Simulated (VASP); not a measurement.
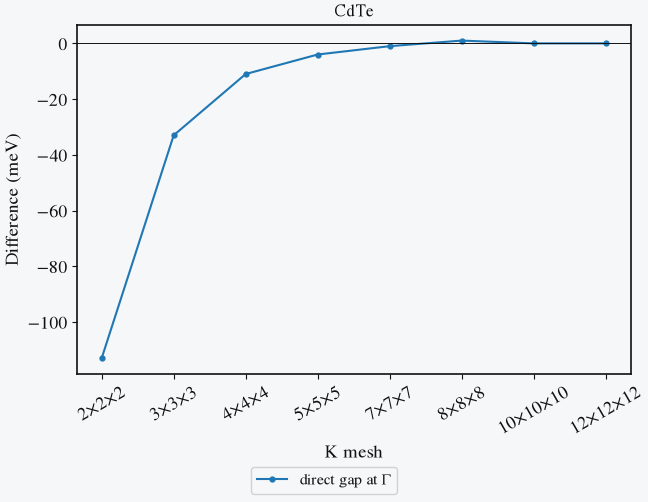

Gaps of zincblende CdTe, space group F-43m (No. 216), 2 atoms in the primitive cell (cubic a = 6.410 Å) as the k mesh is raised, all else fixed. The plot shows differences from the last run. The cell is at 4 GPa in PBE. Method: PBE, VASP PAW PBE potentials, release 64 (Te, Cd), no spin polarisation, no spin-orbit coupling, 520 eV cutoff, Gaussian smearing of 0.02 eV (VASP 6.6.1).

### Which k mesh is enough for 10 meV?

The direct gap at Γ starts −113 meV from the last run and stays within 10 meV of it from 5×5×5 on.

```csv
k mesh,direct gap at Γ (eV)
2×2×2,0.760
3×3×3,0.840
4×4×4,0.862
5×5×5,0.869
7×7×7,0.872
8×8×8,0.874
10×10×10,0.873
12×12×12,0.873
```

Spin-orbit coupling is left out, which matters for Te. LDA, GGA and most meta-GGA functionals understate gaps.

Timing: 8 timed runs behind this (PBE single point; inputs of 2 atoms) took 7.6 to 59 s of wall time each (median 17 s), on one MPI rank of Intel Xeon Platinum 8375C (Ice Lake). Launch command: `mpirun -np 1 vasp_std > vasp.out`. The hosts were shared with other jobs.
